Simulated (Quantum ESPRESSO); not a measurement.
## Energy of SiO2 along an even scaling of the cell

System: SiO2 (12 atoms in the cell).
Method: Kohn-Sham DFT of a periodic cell, PBE, SSSP 1.3 efficiency PBE, no spin polarisation (Quantum ESPRESSO 7.5).

The 7 runs differ only in the geometry, by an even scaling of the cell at fixed fractional positions. The structure derives from an entry of the Crystallography Open Database.

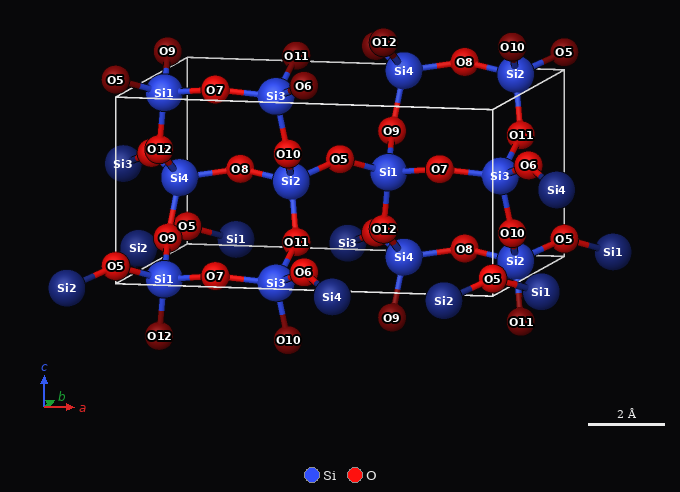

Figure 1. The structure of run 4 (ball-and-stick view of the cell 2 times as large as that of the calculation, set on its symmetry axes, seen slightly off an axis; neighbours outside the cell are drawn fainter; atoms are numbered from 1 in the order of the input).

**Input of run 4**
```
&CONTROL
  calculation = 'scf'
  prefix = 'pwscf'
  outdir = './tmp'
  pseudo_dir = './pseudo'
  tprnfor = .true.
  tstress = .true.
  disk_io = 'nowf'
/
&SYSTEM
  ibrav = 0
  nat = 12
  ntyp = 2
  ecutwfc = 55
  ecutrho = 440
  nbnd = 43
  occupations = 'smearing'
  smearing = 'fd'
  degauss = 0.00367493
/
&ELECTRONS
  conv_thr = 2.4d-09
  electron_maxstep = 120
  mixing_beta = 0.5
/
ATOMIC_SPECIES
Si    28.0850 Si.pbe-n-rrkjus_psl.1.0.0.UPF
O     15.9990 O.pbe-n-kjpaw_psl.0.1.UPF
CELL_PARAMETERS angstrom
  -5.1085000000    3.9789500000    2.4782500000
   5.1085000000   -3.9789500000    2.4782500000
   5.1085000000    3.9789500000   -2.4782500000
ATOMIC_POSITIONS crystal
Si     0.1434000000    0.8981700000    0.0415700000
Si     0.8566000000    0.1018300000    0.9584300000
Si     0.1434000000    0.6018300000    0.7452300000
Si     0.8566000000    0.3981700000    0.2547700000
O      0.9056900000    0.9056900000    0.0000000000
O      0.9056900000    0.4056900000    0.5000000000
O      0.0339000000    0.7084300000    0.8254700000
O      0.8829600000    0.2084300000    0.1745300000
O      0.1246400000    0.7359000000    0.2300800000
O      0.5058200000    0.8945600000    0.7699200000
O      0.1246400000    0.3945600000    0.8887400000
O      0.5058200000    0.2359000000    0.1112600000
K_POINTS automatic
6 6 6 0 0 0
```

Command:
```bash
OMP_NUM_THREADS=1 mpirun -n 2 pw.x -nk 2 -in pw.in > pw.out
```

Lattice vectors (Å) and fractional positions of run 4:
```
  -5.108500    3.978950    2.478250
   5.108500   -3.978950    2.478250
   5.108500    3.978950   -2.478250
Si  0.143400  0.898170  0.041570
Si  0.856600  0.101830  0.958430
Si  0.143400  0.601830  0.745230
Si  0.856600  0.398170  0.254770
O   0.905690  0.905690 -0.000000
O   0.905690  0.405690  0.500000
O   0.033900  0.708430  0.825470
O   0.882960  0.208430  0.174530
O   0.124640  0.735900  0.230080
O   0.505820  0.894560  0.769920
O   0.124640  0.394560  0.888740
O   0.505820  0.235900  0.111260
```

Run 2 differs from it as follows:
```diff
-  -5.1085000000    3.9789500000    2.4782500000
-   5.1085000000   -3.9789500000    2.4782500000
-   5.1085000000    3.9789500000   -2.4782500000
+  -5.0394577527    3.9251738133    2.4447560293
+   5.0394577527   -3.9251738133    2.4447560293
+   5.0394577527    3.9251738133   -2.4447560293
```

**Results, with one run withheld**

| run | volume per atom (Å³) | free energy per atom, from the lowest run given (meV) | pressure (GPa) | gap on the mesh (eV) |
| --- | --- | --- | --- | --- |
| 1 | 15.784 | 57.38 | 13.80 | 5.99 |
| 2 | 16.120 | ? | ? | ? |
| 3 | 16.456 | 14.74 | 6.46 | 5.82 |
| 4 | 16.791 | 4.22 | 3.31 | 5.73 |
| 5 | 17.127 | 0.00 | 0.46 | 5.62 |
| 6 | 17.463 | 1.47 | −2.12 | 5.51 |
| 7 | 17.799 | 8.07 | −4.44 | 5.39 |

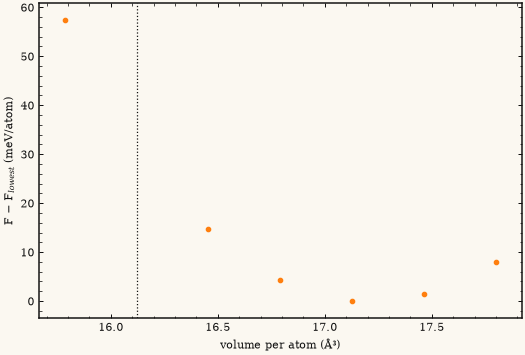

Figure 2. Free energy per atom of the runs given; the dotted line marks run 2.

Fit the runs given and predict run 2.

A cubic polynomial in V^(−2/3) (the Birch–Murnaghan form), fitted to the 6 runs given, misses them by at most 0.02 meV per atom. With x = V^(−2/3) − 0.15196 Å⁻², it reads F = 2.5052 + 2782.9 x + 7.3015e+05 x² + 2.6563e+05 x³ (meV per atom). At run 2 it gives 32.20 meV per atom, and the run itself gives 32.20. The slope of the fit gives a pressure −dF/dV of 10.11 GPa there, and the run prints 9.95 GPa. The two needn't agree exactly: the fit is approximate, and the printed stress carries an error of its own. The fit has its minimum at 17.204 Å³ per atom, where V d²F/dV² gives 136 GPa. Cell shape and fractional positions are held, so this is the stiffness under even scaling; the relaxed bulk modulus wasn't computed. The gap on the mesh goes, without turning, from 5.99 eV in run 1 to 5.39 eV in run 7; run 2 has 5.91 eV. These are gaps of this functional on this mesh, which can miss the band edges; they aren't the measured gap.

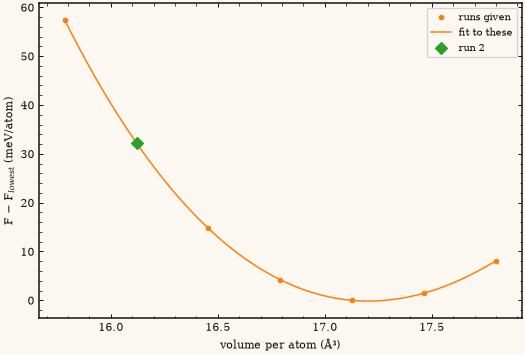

Figure 3. The fit and the withheld run.

**Some lines of the output (run 2)**
```
[...]
     total energy              =    -380.24595487 Ry
     total energy              =    -380.26250555 Ry
     total energy              =    -380.26930341 Ry
     total energy              =    -380.27048122 Ry
     total energy              =    -380.27099391 Ry
     total energy              =    -380.27099895 Ry
     total energy              =    -380.27099925 Ry
     total energy              =    -380.27099938 Ry
     total energy              =    -380.27099947 Ry
     the Fermi energy is     4.1753 ev
!    total energy              =    -380.27099948 Ry
     The total energy is F=E-TS. E is the sum of the following terms:
     Computing stress (Cartesian axis) and pressure
          total   stress  (Ry/bohr**3)                   (kbar)     P=       99.49
```

Timing: 7 timed runs behind this (PBE single point; inputs of 12 atoms) took 3 to 3.7 min of wall time each (median 3.6 min), on 2 MPI ranks of Arm Neoverse V2. The hosts were shared with other jobs, which can slow a run.
